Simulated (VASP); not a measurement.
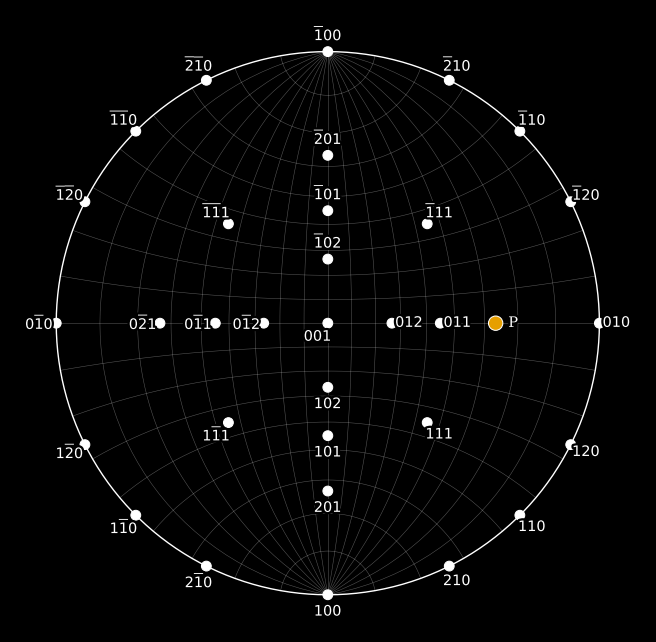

Crystal: InAg₃, an entry of the Crystallography Open Database, as set up for an electronic-structure calculation. Stereographic projection of plane normals (upper hemisphere) centred on (0 0 1). Symmetry computed with spglib at a tolerance of 0.002 Å; standard conventional cell.

a = 4.144 Å, b = 4.144 Å, c = 4.144 Å, α = 90.00°, β = 90.00°, γ = 90.00°.

Q: Index the pole marked P.

A: P is (0 2 1), 63.4° from the centre.

Q: What is the angle between the normals of (−1 0 2) and (0 0 1), and what are their d_hkl = 1/|g|?

A: 26.6°; d = 1.853 Å and 4.144 Å.

Run time: the PBEsol single point behind this (4 atoms in its input) took 30 s (wall time) on one MPI rank of Intel Xeon Platinum 8488C (Sapphire Rapids). The host was shared, so the time is rough.
